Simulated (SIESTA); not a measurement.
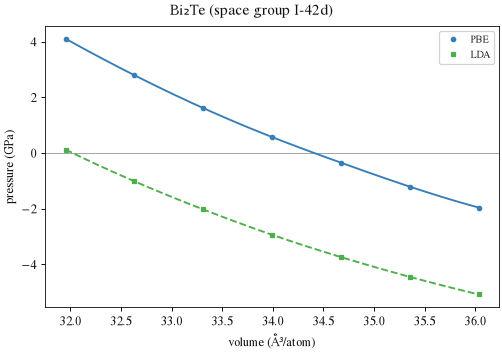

The picture above shows the pressure against volume, with one curve for each functional, for Bi₂Te (space group I-42d).

Calculation (SIESTA 5.4.2): DFT in numerical atomic orbitals with pseudopotentials, no spin polarisation; energies at scaled volumes of the given cell, shape and fractions fixed, counted from the fit's minimum, third-order Birch-Murnaghan fit. All runs: no spin polarisation.

occupations Fermi–Dirac; smearing width 0.05 eV; potentials PseudoDojo 0.4 standard, converted to PSML, two zetas on semicore shells.

Settings that differ: PBE: k mesh 6×6×6; LDA: k mesh 4×4×4.

Question: Order the curves by fitted equilibrium volume, smallest first.

Answer: LDA 32.020, PBE 34.396 Å³/atom.

Question: Order the curves by fitted bulk modulus, smallest first.

Answer: PBE 46.9, LDA 56.3 GPa.

Keep in mind: the fit and the printed pressures may not fully agree, or the minimum may lie near the end of the range (LDA); mulliken charges of long orbitals; spin-orbit coupling left out, heavy elements; the atomic fractions, and in a volume scan the shape, are frozen while scaling, which makes layered, chain and framework solids too stiff.

The computed values:

PBE:
| volume (Å³/atom) | pressure (GPa) |
| --- | --- |
| 31.95 | 4.10 |
| 32.63 | 2.79 |
| 33.31 | 1.61 |
| 33.99 | 0.57 |
| 34.67 | −0.35 |
| 35.35 | −1.21 |
| 36.03 | −1.96 |

LDA:
| volume (Å³/atom) | pressure (GPa) |
| --- | --- |
| 31.95 | 0.12 |
| 32.63 | −1.02 |
| 33.31 | −2.03 |
| 33.99 | −2.94 |
| 34.67 | −3.74 |
| 35.35 | −4.45 |
| 36.03 | −5.08 |

Wall time of the runs with 6 atoms in the input: LDA single point (7 runs), 40 to 51 s each; PBE single point (7 runs), 94 s to 1.7 min each; LDA equation of state, 5.2 min; PBE equation of state, 12 min. They ran on one thread of AMD EPYC 9R45 (Zen 5) or Arm Neoverse V1. This isn't a like-for-like benchmark. The hosts were shared with other jobs.
